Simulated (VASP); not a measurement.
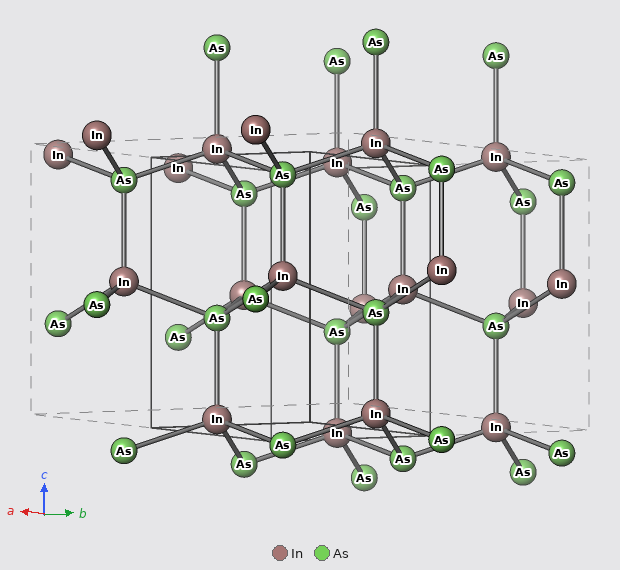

The compound is InAs (space group P6_3mc, No. 186), taken as a cell listed in the Materials Project, as set up for an electronic-structure calculation.

Bonds are taken as As–In below 3 Å; no other contact counts. The graph is simplified in the usual way: terminal and isolated atoms are pruned, two-connected atoms become edges.

What kind of net remains, and which atoms are its nodes?

A uninodal 4-connected, three-periodic net: In and As are 4-connected nodes.

Name the underlying net.

It is the lon net, known from lonsdaleite, wurtzite and tridymite.

Is the net interpenetrated?

It is a single net, without interpenetration.

Give the point symbol of each node (shortest cycle at each angle).

In and As: 6⁶.

Give the first ten terms of the coordination sequence (nodes one, two, three … edges away).

In and As: 4, 12, 25, 44, 67, 96, 130, 170, 214, 264.

The PBE single point behind this (4 atoms in its input) took 60 s on one MPI rank of Intel Xeon Platinum 8559C (Emerald Rapids). The command was `mpirun -np 1 vasp_std > vasp.out`. The host was shared, so the time is rough.
